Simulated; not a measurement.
Cell and atoms:

```xyz
4
Lattice="3.9701 0.0000 0.0000 0.0000 3.9701 0.0000 0.0000 0.0000 3.9701" Properties=species:S:1:pos:R:3 pbc="T T T"
Pt    0.0000    0.0000    0.0000
Pt    0.0000    1.9851    1.9851
Pt    1.9851    0.0000    1.9851
Pt    1.9851    1.9851    0.0000
```

Q: Say what kind of structure these coordinates give.

A: The element is platinum. It is face-centred cubic, space group Fm-3m (No. 225). It adopts the structure known as face-centred cubic (Cu type). The cell holds four atoms. The coordination shell of Pt holds twelve Pt in a cuboctahedral arrangement at 2.81 Å. The bonds build a three-dimensional framework.

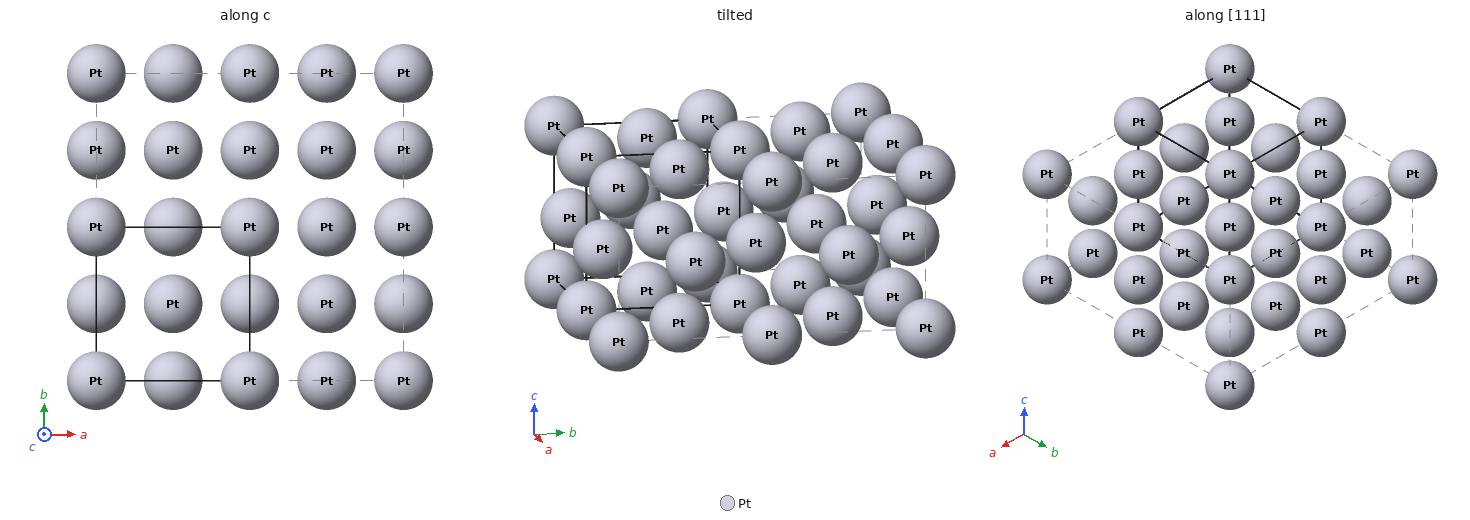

Spheres-only drawing of the structure, looking along the c axis, slightly off an axis and along [111]. The solid box is one conventional unit cell, and 2×2×1 cells are shown.

It goes back to a structure based on an entry of the Crystallography Open Database. Earlier steps of the study may have refined or changed the cell and positions. The program was used for an electronic-structure calculation on it.

Cost: a run of the PBE single point behind this took 6.4 s of wall time on one thread of virtual AMD Turin (Zen 5), with a peak memory of 0.43 GiB. Launch command: `dft run input.yaml --threads 1 --pin off --max-ram 2560MiB --backend cpu --events-out ev --progress --plain --runs-dir out`. The host was shared with other jobs. The program was a development build.
